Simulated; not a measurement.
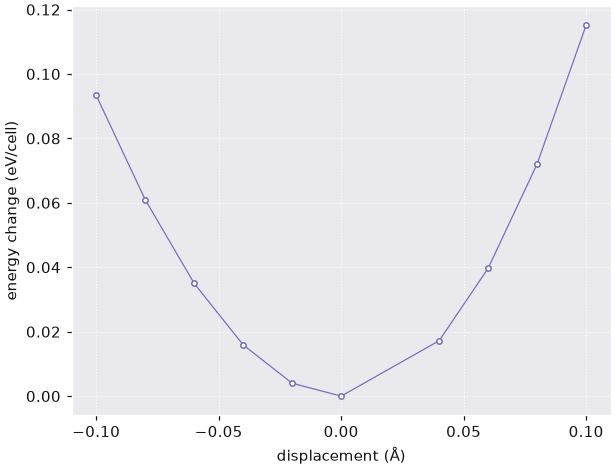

The picture above shows the energy change against displacement for Al₃GaN₄, space group P-43m (No. 215).

The given structure:
```yaml
crystal:
  lattice:
    - [4.40144, 0.00000, 0.00000]
    - [0.00000, 4.40144, 0.00000]
    - [0.00000, 0.00000, 4.40144]
  atoms:
    - { symbol: Al, position: [0.50000, 0.50000, 0.00000] }
    - { symbol: Al, position: [0.50000, 0.00000, 0.50000] }
    - { symbol: Al, position: [0.00000, 0.50000, 0.50000] }
    - { symbol: Ga, position: [0.00000, 0.00000, 0.00000] }
    - { symbol: N, position: [0.74416, 0.74416, 0.25584] }
    - { symbol: N, position: [0.74416, 0.25584, 0.74416] }
    - { symbol: N, position: [0.25584, 0.74416, 0.74416] }
    - { symbol: N, position: [0.25584, 0.25584, 0.25584] }
```

Method: one atom of a crystal moved along a line, all else fixed, by plane-wave density functional theory with PAW datasets, free energies less that of the undisturbed cell, pressure positive in compression; scalar-relativistic. Level: PBEsol, no spin polarisation.

wave cutoff 420 eV; k mesh 6×6×6; occupations Gaussian; smearing width 0.05 eV; k shift (0, 0, 0) (mesh steps); start as given; moved atom 1; direction (0.5682, 0.5682, 0.5953) (Cartesian unit vector).

From this curve and the settings, what does the calculation give for the force along the direction (sum over moved atoms), pressure and gap on the k mesh at the same points?

The force along the direction (sum over moved atoms) falls from 1.78 eV/Å at displacement −0.10 Å to −2.44 eV/Å at 0.10 Å, and changes sign near 0.00 Å. The pressure goes from 1.079 GPa at displacement −0.10 Å to 1.172 GPa at 0.10 Å, not monotonically, with a low of 0.776 GPa at 0.00 Å. The gap on the k mesh stays open and runs from 2.892 eV at displacement −0.10 Å to 3.144 eV at 0.10 Å, with its largest value, 3.332 eV, at 0.00 Å.

```json
{"displacement (Å)": "-0.10", "force along the direction (sum over moved atoms) (eV/Å)": "1.78", "pressure (GPa)": "1.079", "gap on the k mesh (eV)": "2.892"}
{"displacement (Å)": "-0.08", "force along the direction (sum over moved atoms) (eV/Å)": "1.46", "pressure (GPa)": "0.975", "gap on the k mesh (eV)": "2.989"}
{"displacement (Å)": "-0.06", "force along the direction (sum over moved atoms) (eV/Å)": "1.13", "pressure (GPa)": "0.891", "gap on the k mesh (eV)": "3.082"}
{"displacement (Å)": "-0.04", "force along the direction (sum over moved atoms) (eV/Å)": "0.78", "pressure (GPa)": "0.828", "gap on the k mesh (eV)": "3.173"}
{"displacement (Å)": "-0.02", "force along the direction (sum over moved atoms) (eV/Å)": "0.40", "pressure (GPa)": "0.789", "gap on the k mesh (eV)": "3.258"}
{"displacement (Å)": "0.00", "force along the direction (sum over moved atoms) (eV/Å)": "0.00", "pressure (GPa)": "0.776", "gap on the k mesh (eV)": "3.332"}
{"displacement (Å)": "0.04", "force along the direction (sum over moved atoms) (eV/Å)": "-0.88", "pressure (GPa)": "0.834", "gap on the k mesh (eV)": "3.258"}
{"displacement (Å)": "0.06", "force along the direction (sum over moved atoms) (eV/Å)": "-1.37", "pressure (GPa)": "0.911", "gap on the k mesh (eV)": "3.221"}
{"displacement (Å)": "0.08", "force along the direction (sum over moved atoms) (eV/Å)": "-1.88", "pressure (GPa)": "1.022", "gap on the k mesh (eV)": "3.183"}
{"displacement (Å)": "0.10", "force along the direction (sum over moved atoms) (eV/Å)": "-2.44", "pressure (GPa)": "1.172", "gap on the k mesh (eV)": "3.144"}
```

Caveats: reference crystal is not relaxed.

Time and hardware: 10 of the runs behind this (PBEsol single point; inputs of 8 atoms) took 2.4 to 8.3 s of wall time each (median 6.6 s), on 2 threads of Intel Xeon Platinum 8375C (Ice Lake). Launch command: `dft run input.yaml --threads 2 --pin off --max-ram 5120MiB --backend cpu --events-out ev --progress --plain --runs-dir out`. The hosts were shared, and the program was a development build.
